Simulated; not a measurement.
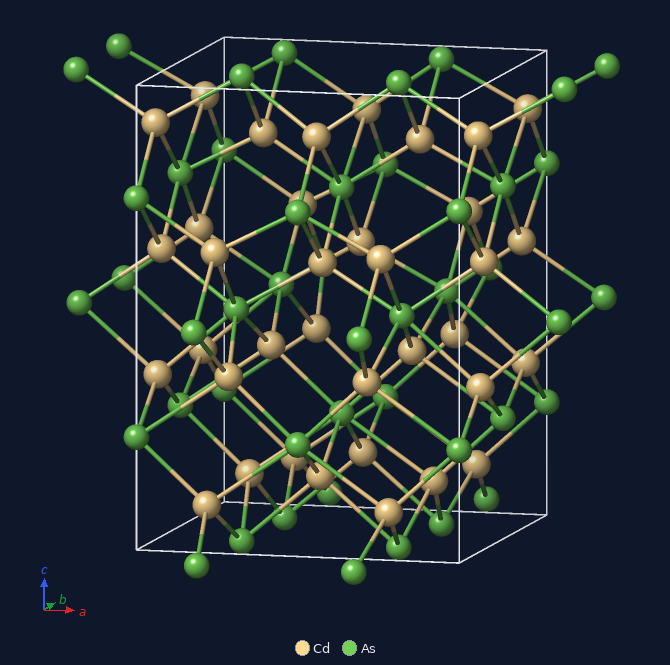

Ball-and-stick drawing of the structure, looking slightly off an axis. The wireframe shows the conventional unit cell. Some atoms of the next cells are drawn as well.

The composition is Cd₃As₂.

Describe the environment of the As atoms.

Answer. Each As has six Cd.

Which atoms are bonded to Cd?

Answer. Each Cd has four As in a distorted tetrahedral arrangement.

How far does the bonding extend?

Answer. The bonds build a three-dimensional framework.

It goes back to a structure listed in the Materials Project. Earlier steps of the study may have refined or changed the cell and positions. The program was used for an electronic-structure calculation on it.

Timing: the PBE single point behind this (40 atoms in its input) took 61 s of wall time on 4 threads of Arm Neoverse V1, with a peak memory of 7.6 GiB. The host was shared, so the time is rough. The program was a development build.
